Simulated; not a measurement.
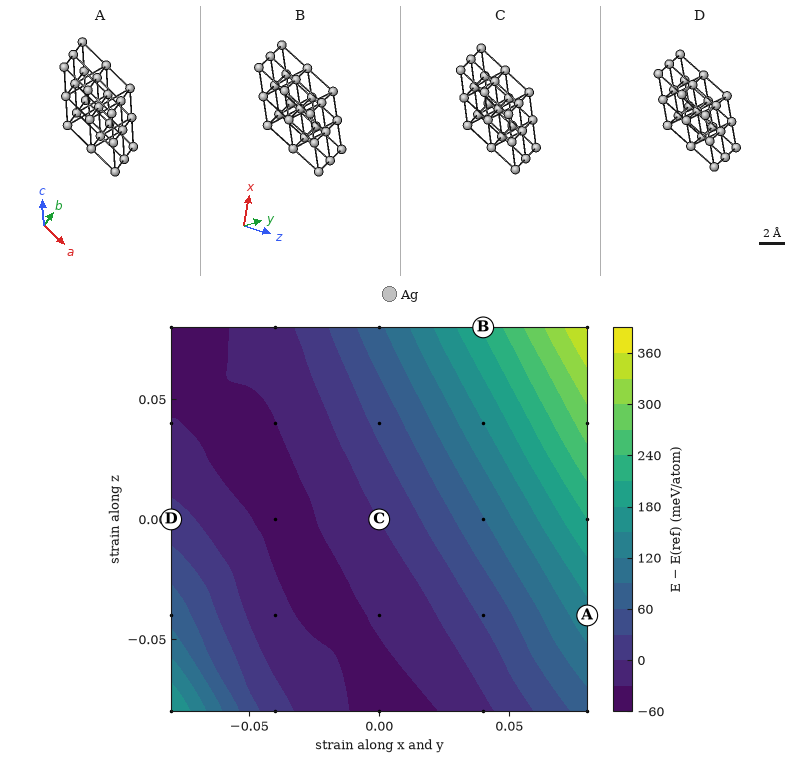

Energy scan for solid Ag (Im-3m), in which the cell is strained equally along x and y and separately along z, with the atoms kept at their fractional coordinates. x, y and z are the Cartesian axes of the input. The map is interpolated between the computed points (dots). The lettered frames are marked on it. A ball-and-stick model of the cell of the calculation, repeated 2 × 2 × 2 with one cell outlined, seen slightly off an axis.

Theory: DFT PBEsol, scalar-relativistic, plane waves, PAW. Set-up: plane-wave cutoff 420 eV; k-point mesh 20 × 20 × 20; occupations gaussian; smearing width 0.15 eV; no spin polarisation. Energies (free energies at the smearing named) are counted from the cell as listed in its source, which wasn't relaxed.

> What does the map show?

In pairs of (strain along x and y; strain along z): the lowest computed point lies at (−0.080, 0.080) (−49 meV/atom), the highest at (0.080, 0.080) (363 meV/atom). It lies on the edge of the grid, so the true minimum may be outside the range scanned. The pressure runs from −14.7 GPa at (0.080, 0.080) to 32.0 GPa at (−0.080, −0.080). The frames lie at A (0.080, −0.040): 137 meV/atom, B (0.040, 0.080): 214 meV/atom, C (0.000, 0.000): 0 meV/atom, D (−0.080, 0.000): 12 meV/atom.

Time and hardware: 25 of the runs behind this (PBEsol single point) took 2.1 to 8.3 s of wall time each (median 5.3 s), on one thread of Intel Xeon Platinum 8488C (Sapphire Rapids). Launch command: `dft run input.yaml --threads 1 --pin off --max-ram 2560MiB --backend cpu --events-out ev --progress --plain --runs-dir out`. The hosts were shared, so the times are rough. The program was a development build.
